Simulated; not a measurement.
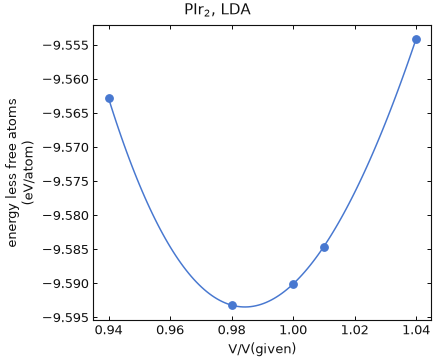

The picture above shows the energy less free atoms against V/V(given) for PIr₂, space group Fm-3m (No. 225).

The given structure:
```cif
data_structure
_symmetry_space_group_name_H-M 'P 1'
_symmetry_Int_Tables_number 1
_cell_length_a 3.9138
_cell_length_b 3.9138
_cell_length_c 3.9138
_cell_angle_alpha 60.000
_cell_angle_beta 60.000
_cell_angle_gamma 60.000
_cell_volume 42.39
loop_
_atom_site_label
_atom_site_type_symbol
_atom_site_fract_x
_atom_site_fract_y
_atom_site_fract_z
_atom_site_occupancy
P1 P 0.00000 0.00000 0.00000 1
Ir1 Ir 0.25000 0.25000 0.25000 1
Ir2 Ir 0.75000 0.75000 0.75000 1
```

Computed with an electronic-structure code: periodic Kohn-Sham DFT of a crystal at fixed atoms, scaled to the stated factor times the given cell; pressure positive in compression, energy less spherical unpolarised free atoms. Level: LDA.

```json
{"setting": "method", "value": "all-electron LAPW"}
{"setting": "relativity", "value": "scalar"}
{"setting": "k mesh", "value": "11×11×11"}
{"setting": "occupations", "value": "Fermi–Dirac"}
{"setting": "smearing width", "value": "0.05 eV"}
{"setting": "basis error target", "value": "1 (meV/atom)"}
{"setting": "nucleus", "value": "Gaussian"}
```

V(given) is 14.13 Å³/atom.

From this curve and the settings, what does the calculation give for the pressure at the same points?

The pressure falls from 16.4 GPa at V/V(given) 0.94 to −15.2 GPa at 1.04, and changes sign near 0.98.

```csv
V/V(given),pressure (GPa)
0.94,16.4
0.98,1.4
1.00,-4.8
1.01,-7.6
1.04,-15.2
```

Keep in mind: no spin-orbit coupling on heavy atoms.

Time and hardware: 5 timed runs behind this (inputs of 3 atoms) needed 44 to 78 s of wall time each (median 45 s), on one thread of AMD EPYC 7R32 (Zen 2). Launch command: `dft run input.yaml --threads 1 --pin off --max-ram 4096MiB --backend cpu --events-out ev --progress --plain --runs-dir out`. The hosts were shared with other jobs. The program was a development build.
